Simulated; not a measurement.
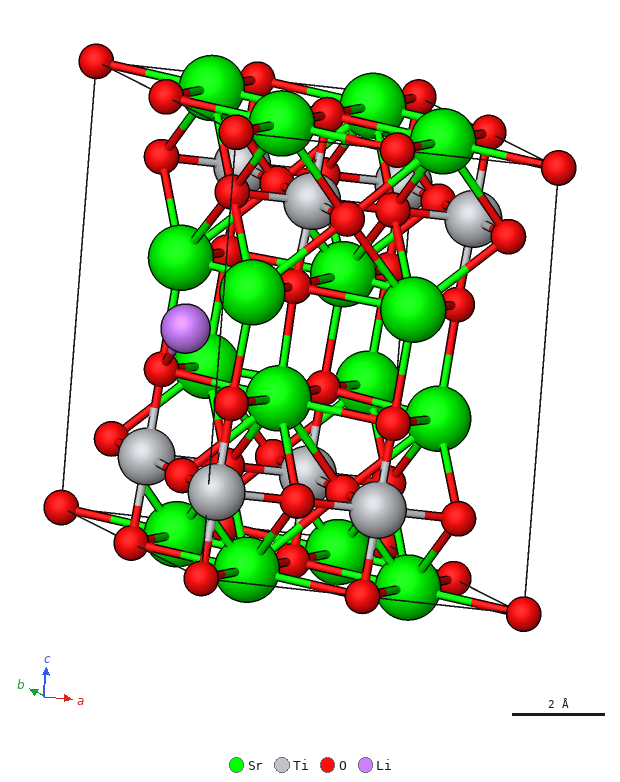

The structure as given in the input (ball-and-stick view of the cell of the calculation, seen slightly off an axis).

**Run report: Sr12LiTi8O28, geometry relaxation (part 1 of 4)**

Sr12LiTi8O28 (defect cell, 49 atoms in the cell), computed with DFT PBE, scalar-relativistic, plane waves, PAW, spin-polarised.

The structure derives from an entry of the Crystallography Open Database.

Input:
```yaml
crystal:
  lattice:
    - [0.0, -7.798, 0.0]
    - [-7.798, 0.0, 0.0]
    - [1.9495, 1.9495, -10.199995]
  atoms:
    - { symbol: Sr, position: [0.75, 0.75, 0.0] }
    - { symbol: Sr, position: [0.75, 0.25, 0.0] }
    - { symbol: Sr, position: [0.25, 0.75, 0.0] }
    - { symbol: Sr, position: [0.25, 0.25, 0.0] }
    - { symbol: Sr, position: [0.8425, 0.8425, 0.37] }
    - { symbol: Sr, position: [0.8435047454, 0.3429870535, 0.371051091], spin: 0.5 }
    - { symbol: Sr, position: [0.3425, 0.8425, 0.37] }
    - { symbol: Sr, position: [0.3462333268, 0.3401962939, 0.3773552946] }
    - { symbol: Sr, position: [0.6575, 0.6575, 0.63] }
    - { symbol: Sr, position: [0.6575, 0.1575, 0.63] }
    - { symbol: Sr, position: [0.1562029498, 0.661362144, 0.6261127349], spin: 0.5 }
    - { symbol: Sr, position: [0.1600641857, 0.1610122248, 0.6285772122] }
    - { symbol: Ti, position: [0.9525, 0.9525, 0.81] }
    - { symbol: Ti, position: [0.9525, 0.4525, 0.81] }
    - { symbol: Ti, position: [0.4525, 0.9525, 0.81] }
    - { symbol: Ti, position: [0.4525, 0.4525, 0.81] }
    - { symbol: Ti, position: [0.5475, 0.5475, 0.19] }
    - { symbol: Ti, position: [0.5475, 0.0475, 0.19] }
    - { symbol: Ti, position: [0.0475, 0.5475, 0.19] }
    - { symbol: Ti, position: [0.0475, 0.0475, 0.19] }
    - { symbol: O, position: [0.0, 0.0, 0.0] }
    - { symbol: O, position: [0.0, 0.5, 0.0] }
    - { symbol: O, position: [0.5, 0.0, 0.0] }
    - { symbol: O, position: [0.5, 0.5, 0.0] }
    - { symbol: O, position: [0.905, 0.905, 0.62] }
    - { symbol: O, position: [0.9048713071, 0.4108543005, 0.6208034235], spin: 0.5 }
    - { symbol: O, position: [0.405, 0.905, 0.62] }
    - { symbol: O, position: [0.3971578984, 0.4055129066, 0.6220918854] }
    - { symbol: O, position: [0.595, 0.595, 0.38] }
    - { symbol: O, position: [0.595, 0.095, 0.38] }
    - { symbol: O, position: [0.0962461157, 0.600713102, 0.3809402612], spin: 0.5 }
    - { symbol: O, position: [0.0953292698, 0.1020031296, 0.3836554298] }
    - { symbol: O, position: [0.7025, 0.9525, 0.81] }
    - { symbol: O, position: [0.7025, 0.4525, 0.81] }
    - { symbol: O, position: [0.2025, 0.9525, 0.81] }
    - { symbol: O, position: [0.2026925814, 0.4482290185, 0.8110468686] }
    - { symbol: O, position: [0.9525, 0.7025, 0.81] }
    - { symbol: O, position: [0.9525, 0.2025, 0.81] }
    - { symbol: O, position: [0.4525, 0.7025, 0.81] }
    - { symbol: O, position: [0.4525, 0.2025, 0.81] }
    - { symbol: O, position: [0.7975, 0.5475, 0.19] }
    - { symbol: O, position: [0.7975, 0.0475, 0.19] }
    - { symbol: O, position: [0.2975, 0.5475, 0.19] }
    - { symbol: O, position: [0.2975, 0.0475, 0.19] }
    - { symbol: O, position: [0.5475, 0.7975, 0.19] }
    - { symbol: O, position: [0.5475, 0.2975, 0.19] }
    - { symbol: O, position: [0.0475, 0.7975, 0.19] }
    - { symbol: O, position: [0.0492575115, 0.2966228531, 0.187741847] }
    - { symbol: Li, position: [0.0796424631, 0.4206702007, 0.4995103453], spin: 0.5 }
magnetization:
  spin_polarized: true
basis:
  ecutwfc: 420
  fft_grid_basis: typed
kpoints:
  mp_grid: { grid: [2, 2, 1] }
hamiltonian:
  xc: pbe
  pseudopotentials: { kind: paw }
scf:
  occupations: { method: gaussian, width: 0.05 }
output:
  forces: true
  stress: false
  eigenvalues: false
  bader: false
  write_density: false
  volumetric_format: npy
  populations: true
relax:
  adjacent_minimum: "off"
  max_steps: 30
  f_tol: 0.05
```

Launched with:
```bash
dft run input.yaml --threads 4 --pin off --max-ram 10240MiB --backend cpu --events-out ev --progress --plain --runs-dir out
```

Output:
```
settings of this run that can trade accuracy for cost: output.eigenvalues: false. Do not mix this run's numbers with those of runs without the same settings; the input reference describes each key
Engine: dft, aarch64-unknown-linux-gnu
Pseudopotentials: kind: paw
Pseudopotential: Sr, paw, valence charge 10, recommended cutoff 420 eV (normal), Sr.paw
Pseudopotential: Ti, paw, valence charge 12, recommended cutoff 420 eV (normal), Ti.paw
Pseudopotential: O, paw, valence charge 6, recommended cutoff 420 eV (normal), O.paw
Pseudopotential: Li, paw, valence charge 3, recommended cutoff 420 eV (normal), Li.paw
Functional definition: PBE
  parameter kappa = 0.804
  parameter beta = 0.06672455060314922
  exchange = pbe_x(kappa = kappa, mu = beta*pi^2/3)
  correlation = pbe_c(beta = beta)
Crystal: 49 atoms, lattice volume = 620.249 Å³
Basis set: ecut = 420 eV, 12085 PW (Γ), exchange–correlation on 108×108×144 points (8 copies of the dense FFT grid, shifted against one another)
Bands: 244, of which v1, the nominal top of the filled ones, is band 194 counted from 1 (193 counted from 0)
Symmetry: 1 space group operations
Space group: P1 (ITA 1), of the structure as read, at distance tolerance 8.5e-5 Å
Magnetic group: BNS 1.1 (UNI 1), of the structure as read, at distance tolerance 8.5e-5 Å
k-points: 4
Non-local potential: Sr, projectors of the file, l = 0: 3, l = 1: 2, l = 2: 2
Non-local potential: Ti, projectors of the file, l = 0: 3, l = 1: 2, l = 2: 3, l = 3: 1
Non-local potential: O, projectors of the file, l = 0: 2, l = 1: 2, l = 2: 1
Non-local potential: Li, projectors of the file, l = 0: 3, l = 1: 2, l = 2: 1
PAW form: soft (Blöchl's): semilocal exchange-correlation on the pseudo side does not see the compensation charge
PAW one-centre angular grid: Sr, 110 points (default); XC on 64 Gauss nodes
PAW one-centre angular grid: Ti, 590 points (default); XC on 64 Gauss nodes
PAW one-centre angular grid: O, 110 points (default); XC on 64 Gauss nodes
PAW one-centre angular grid: Li, 110 points (default); XC on 64 Gauss nodes
Initial density: superposition of atomic densities (chi_scale 0.1, normalization cell, long waves 5 % of neutral atoms (reshape's long-wave potential 1.05 eV rms, cloud 2.61 Å wide))
Starting moments: Σ|m| = 2.5 μB on 5 of 49 sites
Initial wavefunctions: pseudopotential atomic-orbital guess
Functional: x = pbe(κ = 0.804, μ = 0.2195149727645171), c = pbe(β = 0.06672455060314922)
SCF iter   1: F=—  HF=-78702.168147 eV  |F-HF|=—  |Δ(HF+E_count)|=         —  Δρ=3.27e-2 (↑3.27e-2 ↓3.18e-2)  dr2=5.51e1  dr2_m=4.31e-1  M=0.980 μB ∫|m|=1.115 μB  β_m=0.30  ethr=3.10e-3  ⟨swp⟩=11.9  Hψ=11833  notcnv=0  defer=131
Mixer restart at iter 1: flushing history
preconditioner: auto → Resta (q_TF=auto, 2.522 Å⁻¹)  ε∞=4.9  [insulator: Δε(μ)=0.123 eV  Ē_g=12.986 eV  σ=0.050 eV  W_gap=0.92  n_scr=162 (ndim 8)  ℏωp=25.7 eV  f_vac=0.000  D(μ)=1.26/eV (n_scr^D=0)  ε∞_Penn≈4.9]
spin=Collinear: Resta preconditioning applied to the charge; magnetization (m = ρ↑ − ρ↓) channel mixes plain (no charge-response kernel on spin).
SCF iter   2: F=—  HF=-78695.129396 eV  |F-HF|=—  |Δ(HF+E_count)|=    7.04e0  Δρ=2.01e-2 (↑1.89e-2 ↓2.01e-2)  dr2=1.70e1  dr2_m=2.48e-1  M=0.745 μB ∫|m|=0.862 μB  β_m=0.48  ethr=3.10e-3  ⟨swp⟩=3.0  Hψ=3023  notcnv=0  defer=352
preconditioner: auto → Kerker (q_TF=auto, 2.522 Å⁻¹)  [metal: Δε(μ)=0.018 eV  Ē_g=12.972 eV  σ=0.050 eV  W_gap=0.19  n_scr=162 (ndim 8)  ℏωp=25.7 eV  f_vac=0.000  D(μ)=7.50/eV (n_scr^D=34)]
spin=Collinear: Kerker preconditioning applied to the charge; magnetization (m = ρ↑ − ρ↓) channel mixes plain (no charge-response kernel on spin).
SCF iter   3: F=—  HF=-78695.269880 eV  |F-HF|=—  |Δ(HF+E_count)|=   1.40e-1  Δρ=9.27e-3 (↑8.21e-3 ↓9.27e-3)  dr2=1.78e0  dr2_m=5.28e-2  M=0.001 μB ∫|m|=0.256 μB  β_m=0.67  ethr=3.10e-3  ⟨swp⟩=3.6  Hψ=3215  notcnv=0  defer=340
SCF iter   4: F=—  HF=-78695.912385 eV  |F-HF|=—  |Δ(HF+E_count)|=   6.43e-1  Δρ=5.35e-3 (↑5.35e-3 ↓5.23e-3)  dr2=7.60e-1  dr2_m=3.16e-3  M=0.004 μB ∫|m|=0.077 μB  β_m=0.68  ethr=4.60e-4  ⟨swp⟩=3.4  Hψ=3666  notcnv=0  defer=337
SCF iter   5: F=—  HF=-78695.891225 eV  |F-HF|=—  |Δ(HF+E_count)|=   2.12e-2  Δρ=1.91e-3 (↑1.87e-3 ↓1.91e-3)  dr2=1.14e-1  dr2_m=9.41e-4  M=-0.002 μB ∫|m|=0.031 μB  β_m=0.75  ethr=1.96e-4  ⟨swp⟩=2.9  Hψ=2979  notcnv=0  defer=337
preconditioner: auto → Resta (q_TF=auto, 2.522 Å⁻¹)  ε∞=5.0  [insulator: Δε(μ)=0.167 eV  Ē_g=12.920 eV  σ=0.050 eV  W_gap=0.98  n_scr=162 (ndim 8)  ℏωp=25.7 eV  f_vac=0.002  D(μ)=0.56/eV (n_scr^D=0)  ε∞_Penn≈5.0]
spin=Collinear: Resta preconditioning applied to the charge; magnetization (m = ρ↑ − ρ↓) channel mixes plain (no charge-response kernel on spin).
SCF iter   6: F=—  HF=-78695.926992 eV  |F-HF|=—  |Δ(HF+E_count)|=         —  Δρ=1.01e-3 (↑1.01e-3 ↓1.01e-3)  dr2=3.17e-2  dr2_m=6.10e-5  M=-0.000 μB ∫|m|=0.014 μB  β_m=0.75  ethr=2.96e-5  ⟨swp⟩=2.4  Hψ=2766  notcnv=0  defer=333
SCF iter   7: F=—  HF=-78695.935591 eV  |F-HF|=—  |Δ(HF+E_count)|=   8.60e-3  Δρ=5.24e-4 (↑5.24e-4 ↓5.06e-4)  dr2=7.61e-3  dr2_m=1.24e-5  M=-0.000 μB ∫|m|=0.005 μB  β_m=0.74  ethr=8.20e-6  ⟨swp⟩=2.0  Hψ=3130  notcnv=0  defer=333
SCF iter   8: F=—  HF=-78695.936423 eV  |F-HF|=—  |Δ(HF+E_count)|=   8.33e-4  Δρ=2.99e-4 (↑2.89e-4 ↓2.99e-4)  dr2=2.58e-3  dr2_m=3.42e-6  M=-0.000 μB ∫|m|=0.004 μB  β_m=0.75  ethr=1.97e-6  ⟨swp⟩=2.1  Hψ=2975  notcnv=0  defer=333
SCF iter   9: F=—  HF=-78695.937039 eV  |F-HF|=—  |Δ(HF+E_count)|=   6.16e-4  Δρ=1.13e-4 (↑1.13e-4 ↓1.11e-4)  dr2=4.58e-4  dr2_m=4.30e-7  M=-0.000 μB ∫|m|=0.001 μB  β_m=0.71  ethr=6.66e-7  ⟨swp⟩=2.0  Hψ=3100  notcnv=0  defer=333
SCF iter  10: F=—  HF=-78695.937116 eV  |F-HF|=—  |Δ(HF+E_count)|=   7.71e-5  Δρ=4.45e-5 (↑4.42e-5 ↓4.45e-5)  dr2=5.26e-5  dr2_m=1.19e-7  M=0.000 μB ∫|m|=0.001 μB  β_m=0.71  ethr=1.18e-7  ⟨swp⟩=2.0  Hψ=2946  notcnv=0  defer=333
SCF iter  11: F=-78695.937133 eV  HF=-78695.937140 eV  |F-HF|=6.88e-6  |Δ(HF+E_count)|=   2.36e-5  Δρ=2.37e-5 (↑2.37e-5 ↓2.31e-5)  dr2=1.45e-5  dr2_m=1.18e-8  M=0.000 μB ∫|m|=0.000 μB  ethr=1.36e-8  ⟨swp⟩=2.0  Hψ=5521  notcnv=0
WARN: the starting moments were not kept: the SCF closed with an absolute magnetisation of 2.3e-4 μB, where they sum to 2.5 μB in size (5 sites). That is at most 0.1 of that sum. Measured as dr2_m measures the in/out step, that magnetisation stands 3.2e-9 eV from none, at or under the dr2_threshold of 6.3e-5 eV: it is no larger than a step whose dr2_m would equal this threshold. The system may hold no moment; this SCF shows only that its start led to no more than that. To try another start: raise the starting moments (crystal.atoms[].spin, magnetization.per_species, magnetization.initial_magnetization, or on a non-collinear deck that types none of these the spinor_matrix: blocks that start its atoms; where the total moment is fixed, keep their sum and leave initial_magnetization as it is; typed ones take the place of any that the run laid by itself, positive ones on a crystal's lanthanoids without a Hubbard term where scf.initial_density.shell_occupations: [] is typed) or, if the notice of its spin-set hold's release reads "site moments contracting" or "site moments show no strong build", lengthen the hold (scf.mixing.spin_hold: { on: { confirm: 4 } }). Each may lead to a state that holds a moment. A second SCF, from the converged charge density, with the starting moments and any scf.initial_density.shell_occupations laid on it anew, would have followed, and was not run: the deck does not ask for one (magnetization.retry_lost_moments is false, the default). To let it run, set magnetization.retry_lost_moments: true and run the deck again, where that key's refused combinations let it; where memory then withholds it, that run's warning says so.
SCF 1 converged in 11 iterations: F = -78695.937133 eV  dr2 = 1.45e-5
  greatest PAW one-centre occupation: 1.000 electrons in one spin orbital (limit 2), on the Li atom at site 48 (counted from 0), in its partial waves of l = 0
relax step   1: F+E_penalty+E_count = -78695.93713310 eV  Δ(F+E_penalty+E_count) = +0.000e0 eV  max|allowed force component| = 3.366e0 eV/Å  Δτ_max = 0.0000 Å  (11 SCF iters, dr2 threshold 6.25e-5 eV, accepted)
Initial density: handed on by an earlier stage of this run
Starting moments: Σ|m| = 2.5 μB on 5 of 49 sites; this step starts from the density that it was given
Initial wavefunctions: those handed on with the density
iter 1 solved again at ethr=4.54e-4 eV; its pass at ethr=3.10e-3 eV (dr2=1.76e0 eV) is discarded
SCF iter   1: F=—  HF=-78698.791621 eV  |F-HF|=—  |Δ(HF+E_count)|=         —  Δρ=6.79e-3 (↑6.26e-3 ↓6.79e-3)  dr2=1.80e0  dr2_m=2.57e-2  M=0.000 μB ∫|m|=0.073 μB  β_m=0.30  ethr=4.54e-4  ⟨swp⟩=1.8  Hψ=6978  notcnv=0  defer=323
preconditioner: auto → Resta (q_TF=auto, 2.522 Å⁻¹)  ε∞=4.9  [insulator: Δε(μ)=0.364 eV  Ē_g=12.937 eV  σ=0.050 eV  W_gap=1.00  n_scr=162 (ndim 8)  ℏωp=25.7 eV  f_vac=0.018  D(μ)=0.00/eV (n_scr^D=0)  ε∞_Penn≈4.9]
spin=Collinear: Resta preconditioning applied to the charge; magnetization (m = ρ↑ − ρ↓) channel mixes plain (no charge-response kernel on spin).
SCF iter   2: F=—  HF=-78698.553510 eV  |F-HF|=—  |Δ(HF+E_count)|=   2.38e-1  Δρ=4.35e-3 (↑3.91e-3 ↓4.35e-3)  dr2=6.95e-1  dr2_m=1.40e-2  M=0.000 μB ∫|m|=0.059 μB  β_m=0.50  ethr=4.54e-4  ⟨swp⟩=2.1  Hψ=2031  notcnv=0  defer=330
SCF iter   3: F=—  HF=-78698.392002 eV  |F-HF|=—  |Δ(HF+E_count)|=   1.62e-1  Δρ=1.72e-3 (↑1.66e-3 ↓1.72e-3)  dr2=9.91e-2  dr2_m=1.68e-3  M=0.000 μB ∫|m|=0.021 μB  β_m=0.50  ethr=1.80e-4  ⟨swp⟩=2.2  Hψ=3224  notcnv=0  defer=324
SCF iter   4: F=—  HF=-78698.373704 eV  |F-HF|=—  |Δ(HF+E_count)|=   1.83e-2  Δρ=6.56e-4 (↑6.56e-4 ↓6.10e-4)  dr2=8.62e-3  dr2_m=1.15e-4  M=-0.000 μB ∫|m|=0.007 μB  β_m=0.59  ethr=2.56e-5  ⟨swp⟩=2.0  Hψ=3000  notcnv=0  defer=324
SCF iter   5: F=—  HF=-78698.372969 eV  |F-HF|=—  |Δ(HF+E_count)|=   7.35e-4  Δρ=3.47e-4 (↑3.47e-4 ↓3.36e-4)  dr2=2.67e-3  dr2_m=6.53e-6  M=-0.000 μB ∫|m|=0.002 μB  β_m=0.59  ethr=2.23e-6  ⟨swp⟩=2.0  Hψ=3169  notcnv=0  defer=324
SCF iter   6: F=—  HF=-78698.372721 eV  |F-HF|=—  |Δ(HF+E_count)|=   2.48e-4  Δρ=1.05e-4 (↑1.03e-4 ↓1.05e-4)  dr2=2.85e-4  dr2_m=9.36e-7  M=-0.000 μB ∫|m|=0.001 μB  β_m=0.59  ethr=6.90e-7  ⟨swp⟩=2.1  Hψ=3209  notcnv=0  defer=324
iter 7 did not close the SCF: its close was put off for a magnetic moment that had not settled (scf_convergence_deferred on its scf_iter line)
SCF iter   7: F=-78698.372727 eV  HF=-78698.372731 eV  |F-HF|=3.82e-6  |Δ(HF+E_count)|=   1.01e-5  Δρ=5.58e-5 (↑5.42e-5 ↓5.58e-5)  dr2=6.42e-5  dr2_m=7.67e-7  M=-0.000 μB ∫|m|=0.000 μB  β_m=0.73  ethr=2.58e-8  ⟨swp⟩=2.1  Hψ=6114  notcnv=0
SCF iter   8: F=-78698.372730 eV  HF=-78698.372751 eV  |F-HF|=2.12e-5  |Δ(HF+E_count)|=   2.03e-5  Δρ=3.41e-5 (↑3.37e-5 ↓3.41e-5)  dr2=2.89e-5  dr2_m=5.52e-8  M=-0.000 μB ∫|m|=0.000 μB  ethr=1.66e-8  ⟨swp⟩=1.1  Hψ=5421  notcnv=0
the starting moments were not kept: the SCF closed with an absolute magnetisation of 1.2e-4 μB, where they sum to 2.5 μB in size (5 sites). That is at most 0.1 of that sum. Measured as dr2_m measures the in/out step, that magnetisation stands 1.5e-9 eV from none, at or under the dr2_threshold of 1.0e-4 eV: it is no larger than a step whose dr2_m would equal this threshold.
SCF 2 converged in 8 iterations: F = -78698.372730 eV  dr2 = 2.89e-5
[... from here on the iterations of each SCF are left out, up to the last one ...]
```

Time and hardware: the run behind this (49 atoms in its input) took 4.2 min on 4 threads of Arm Neoverse V1, with a peak memory of 3.1 GiB. The host was shared, so the time is rough. The program was a development build.
